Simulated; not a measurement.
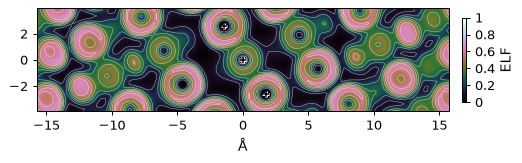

The electron localisation function on a plane through atoms (crosses mark nuclei in the plane).

These are results of an electronic-structure code, DFT PBE, scalar-relativistic, plane waves, PAW, not measurements.

Candidates:
A. SnS, a = 4.12 Å, b = 11.82 Å, c = 4.12 Å, α = 90.00°, β = 90.00°, γ = 90.00°. Space group Cmcm.
B. Bi2Te3, a = 4.17 Å, b = 4.17 Å, c = 30.50 Å, α = 90.00°, β = 90.00°, γ = 120.00°. Space group R-3m; changed on purpose from its base cell (strain -0.050 along x and y, +0.000 along z, atoms carried along); not relaxed (largest force 0.6 eV/Å); computed pressure about 9 GPa in this cell.
C. CoSi, a = 4.43 Å, b = 4.43 Å, c = 4.43 Å, α = 90.00°, β = 90.00°, γ = 90.00°. Space group P2₁3; computed without spin polarisation.

Which candidate gave the map?

Candidate B: Bi2Te3 on the (111) plane of the conventional cell, which holds Bi and Te. Bi–Te (2.97 Å): the ELF peaks at about 0.65 in the valence shell of Te, 1.3 Å from its nucleus, and drops to about 0.35 between the two atoms. Bi–Te (3.15 Å): the ELF is about 0.40 at the midpoint.

Wall-clock times: PBE cell relaxation (2 runs, 4 to 8 atoms), 38 to 45 s each on 2 to 4 threads; PBE single point (5 atoms), 86 s on one thread. They ran on various Arm Neoverse and Intel Xeon processors. This isn't a like-for-like benchmark. The hosts were shared with other jobs. The program was a development build.
